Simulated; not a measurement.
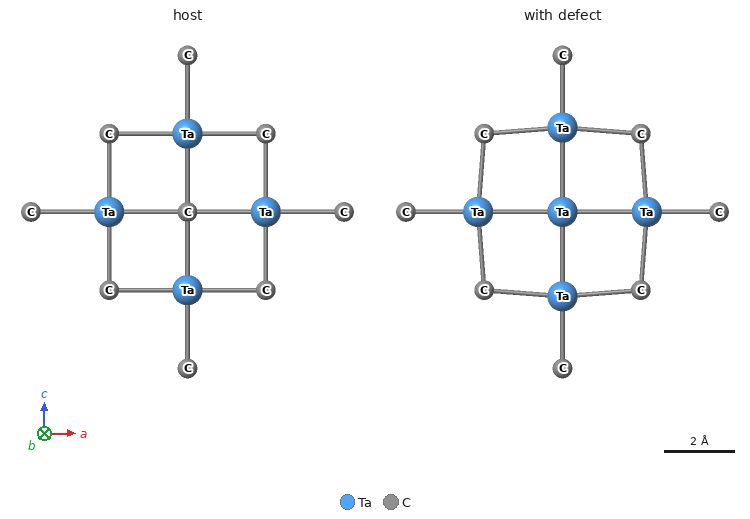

Left: perfect TaC. Right: the same region with one point defect, after relaxing the atoms in a supercell of 16 sites. A ball-and-stick model of the atoms within 4.6 Å of one point, in a slice 4.2 Å thick across the line of sight, seen along the b axis.

Method: DFT PBE, scalar-relativistic, plane waves, PAW. (plane-wave cutoff 420 eV; k-point mesh 1 × 1 × 1; occupations gaussian; smearing width 0.1 eV; no spin polarisation) The cell is small and the k-mesh coarse, so the numbers are rough. The axes drawn are those of the host's conventional cell.

Question: Which defect is it?

Answer: A carbon atom is replaced by tantalum.

The charge state of the cell is 0.

Question: What does the relaxation do around it?

Answer: In the host the C atom has 6 Ta at 2.24 Å; the Ta atom ends with 6 Ta at 2.41 Å. Of the host's atoms, a tantalum atom moves furthest from its site, by 0.17 Å. Relaxing the atoms from the host's sites lowers the energy by 5.58 eV. At a tolerance of 0.02 Å the relaxed supercell has space group Fm-3m.

Limits of the set-up: the k-point mesh may be coarse for a cell with partly filled bands.

Wall-clock times with 16 atoms in the input, where recorded: PBE single point, 2 s; PBE relaxation, 10 s. They ran on 4 threads of Intel Xeon at 2.5 GHz (Skylake/Cascade Lake). This isn't a like-for-like benchmark. The machines were shared with other jobs. The program was a development build.
